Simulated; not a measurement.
System: Li₄HN, space group I4_1/a (No. 88).

Input file:
```
crystal:
  lattice: { a: 4.8765, b: 4.8765, c: 9.8769, alpha: 90.0, beta: 90.0, gamma: 90.0 }
  space_group: 88
  setting: { origin_choice: 1 }
  reduce_to_primitive: true
  atoms:
    - { symbol: "N", wyckoff: "4a", position: [0.0, 0.0, 0.0] }
    - { symbol: Li, wyckoff: "16f", position: [0.2056, 0.694, 0.0931] }
    - { symbol: H, wyckoff: "4b", position: [0.5, 0.5, 0.0] }
hamiltonian:
  xc: blyp
  pseudopotentials: { kind: paw }
  dispersion: d4
kpoints:
  mp_grid: { grid: [8, 8, 8] }
scf:
  occupations: { method: fixed }
output:
  eigenvalues: true
dielectric:
  method: response
```

Launched with:
```bash
dft run input.yaml --threads 4 --pin off --max-ram 10240MiB --backend cpu --events-out ev --progress --plain --runs-dir out
```

Method: Born effective charges by linear response at the zone centre, in units of the proton charge, Cartesian axes of the given cell; plane-wave DFT, no spin polarisation. Level: BLYP with D4.

- k mesh: 8×8×8
- occupations: fixed
- potentials: built-in PAW
- wave cutoff: 420 eV
- density cutoff: 1680 eV
- program settings: xc grid level 2, xc grid task field_response

Describe the result: the mean Born effective charge of each atom. The cases: N 1; N 2; Li 1; Li 2; Li 3; Li 4; Li 5; Li 6; Li 7; Li 8; H 1; H 2.

N 1 and N 2 share the largest size, 2.39 e, and the charges add up to 0.00 e. The diagonal components of each atom differ by at most 0.09 e.

| atom | mean Born effective charge (e) | Born charge xx (e) | Born charge zz (e) |
| --- | --- | --- | --- |
| N 1 | −2.39 | −2.388 | −2.394 |
| N 2 | −2.39 | −2.388 | −2.394 |
| Li 1 | 0.85 | 0.838 | 0.837 |
| Li 2 | 0.85 | 0.878 | 0.837 |
| Li 3 | 0.85 | 0.878 | 0.837 |
| Li 4 | 0.85 | 0.838 | 0.837 |
| Li 5 | 0.85 | 0.838 | 0.837 |
| Li 6 | 0.85 | 0.838 | 0.837 |
| Li 7 | 0.85 | 0.878 | 0.837 |
| Li 8 | 0.85 | 0.878 | 0.837 |
| H 1 | −1.02 | −1.045 | −0.956 |
| H 2 | −1.02 | −1.045 | −0.956 |

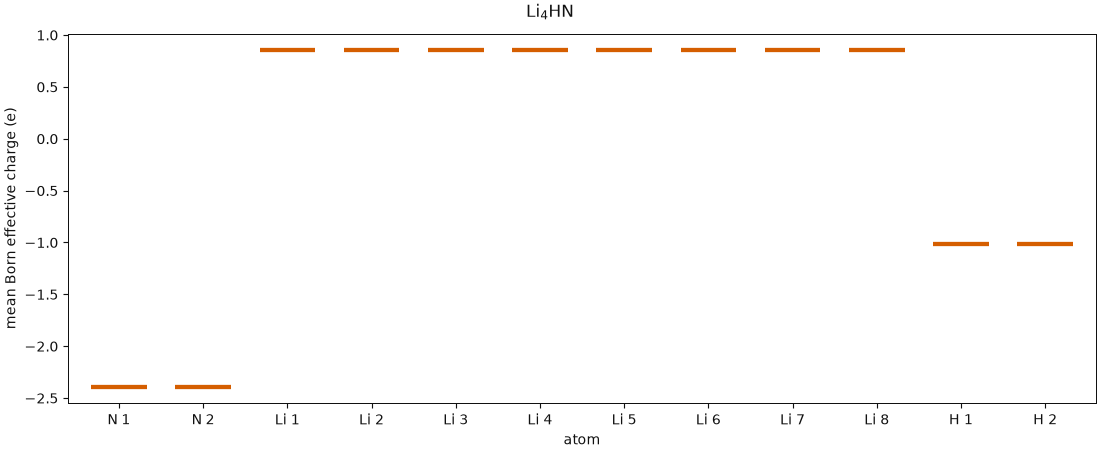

Note: the functional was run on potentials made for another functional.

Time and hardware: the run behind this (12 atoms in its input) took 2.3 min of wall time on 4 threads of Arm Neoverse V2, with a peak memory of 3.5 GiB. The host was shared with other jobs. The program was a development build.
